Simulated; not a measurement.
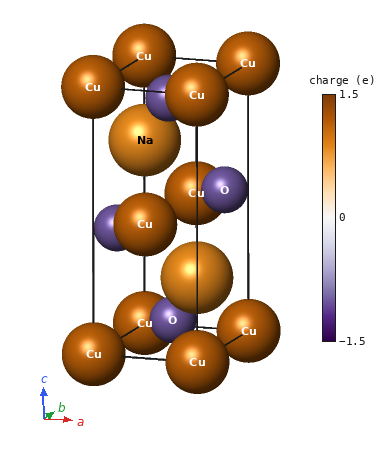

The figure gives a spheres-only picture of the atoms, viewed slightly off an axis. Atoms at the boundary of the cell (the run's own, in a reduced setting) (the box) are drawn once for each face, edge or corner they touch. The atoms of this NaCuO₂ cell are coloured by their Bader charge.

Theory: DFT, PAW plane waves, PBE+U. Numerical settings: a basis cut at 420 eV, k-points about 0.34 Å⁻¹ apart, Gaussian smearing of 0.28 eV, U_eff = 4.88 eV on Cu d, collinear spins.

**Which way does the charge move?**

Most positive: Cu; most negative: O. Charges: about Na +0.9 e; Cu +1.1 e; O -1.0 e.

The model was built from a structure as deposited in the Crystallography Open Database, scaled to 98.1 % of the listed volume. The atoms were relaxed in a fixed cell with DFT, PAW plane waves, PBE+U.

At this level of theory the cell isn't at rest (compressed, at 5 GPa), so its distances can differ from those at equilibrium, the more so the softer the solid.

Run time: the run behind this (8 atoms in its input) took 47 s (wall time) on 2 threads (processor not recorded). Command: `dft run input.yaml --threads 2 --pin off --max-ram 4096MiB --backend cpu --events-out ev --progress --plain --runs-dir out`. The program was a development build.
